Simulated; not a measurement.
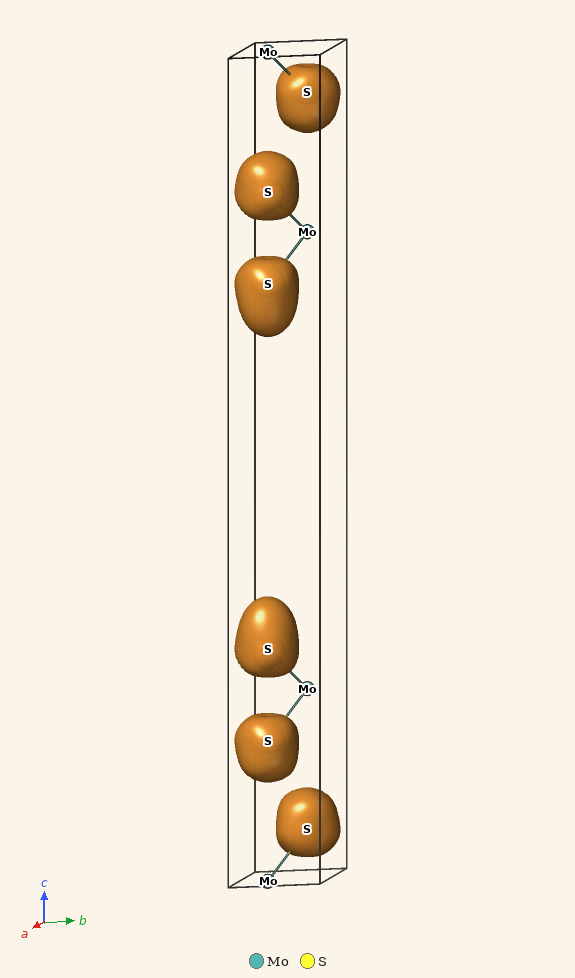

*MoS₂. Isosurface of the electron localisation function at 0.7 (orange), seen slightly off an axis. Core shells and regions of very low density are left out. Sticks mark near contacts.*

Space group P-6m2; a cell that goes back to a database of computed crystals (as listed there, or changed since), not necessarily the ambient phase; computed without spin polarisation.

Theory: DFT PBEsol, scalar-relativistic, plane waves, PAW.

In a PAW calculation such maps are meaningful between the atoms, not at the nuclei.

Where are the electrons localised?

At this value the surface marks out six regions wrapped around S (the valence shell of each), counted in one cell of 9 atoms. Regions shared between cells count once. Profiles from the grid: Mo–S (2.39 Å): the ELF peaks at about 0.85 in the valence shell of S, 0.8 Å from its nucleus, and is about 0.45 at the midpoint.

Does the calculation give a band gap?

It is gapped, with a Kohn–Sham gap of 1.2 eV on the k-point mesh (the band edges may lie off the mesh, which would make the gap smaller).

Timing: the PBEsol single point behind this (9 atoms in its input) took 25 s on 2 threads of Intel Xeon at 2.5 GHz (Skylake/Cascade Lake), with a peak memory of 0.57 GiB. The host was shared, so the time is rough. The program was a development build.
